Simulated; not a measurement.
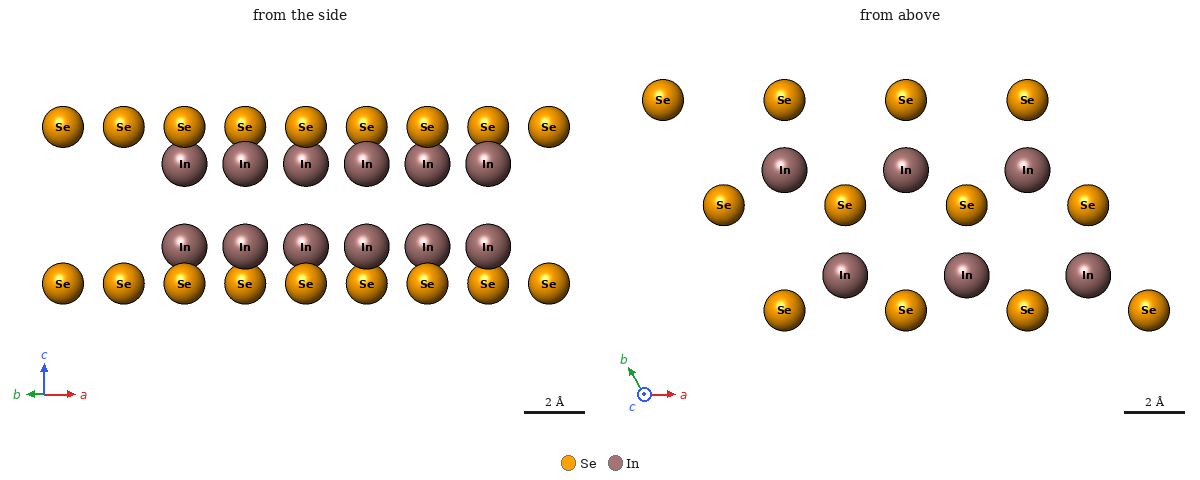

A spheres-only picture of a periodic slab, seen from the side and from above. The surface normal points up in side views; the vacuum is left out. 3×2 cells are drawn in the plane, with atoms at the edges repeated.

The cell holds 2 In, 2 Se.

Are the two faces alike, and what ends them?

Answer. The top face ends in Se, the bottom face in Se. The two faces are alike.

Read the thickness off the scale bar.

Answer. About 5 Å from the lowest to the highest atom.

What layers make up the slab, from top to bottom?

Answer. Four planes: Se / In / In / Se.

The initial geometry was an entry, possibly a prediction, of the Crystallography Open Database, from which a slab or single sheet was cut. The cell was then strained or its atoms displaced on purpose. The atoms were relaxed in a fixed cell with DFT PBE+D3(BJ), scalar-relativistic, plane waves, PAW.

Timing: the PBE+D3(BJ) relaxation behind this (4 atoms in its input) needed 41 s (wall time) on 2 threads of Intel Xeon 6975P-C (Granite Rapids), with a peak memory of 0.87 GiB. The host was shared with other jobs. The program was a development build.
